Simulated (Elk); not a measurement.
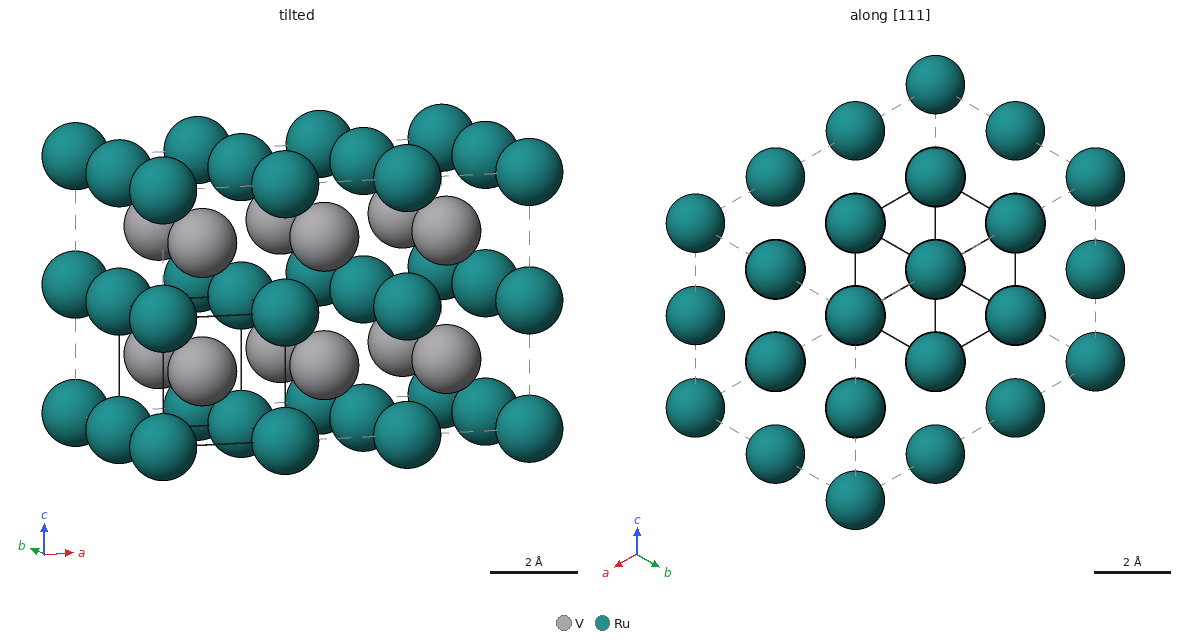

Spheres-only drawing of the structure, looking slightly off an axis and along [111]. Shown are 3×2×2 repeats of the conventional unit cell, one of them outlined in solid lines.

What structure is drawn here?

Chemical formula VRu. The atoms follow space group Pm-3m (No. 221); the Bravais lattice is primitive cubic. The structure type is caesium chloride (CsCl, B2) type. With Z = 1, the cell contains 1 V, 1 Ru. Each V has eight Ru in a cubic arrangement at about 2.6 Å. Each Ru atom is coordinated by eight V in a cubic arrangement at about 2.6 Å. Some metal-metal contacts may not be counted.

The structure comes from a structure as deposited in the Crystallography Open Database. Earlier steps of the study may have refined or changed the cell and positions. It was set up as input for a calculation with Elk.

The Elk run behind this (2 atoms in its input) lasted 0.02 s of wall time on one thread of Intel Xeon 6975P-C (Granite Rapids). The command was `OMP_NUM_THREADS=1 elk`. The host was shared with other jobs.
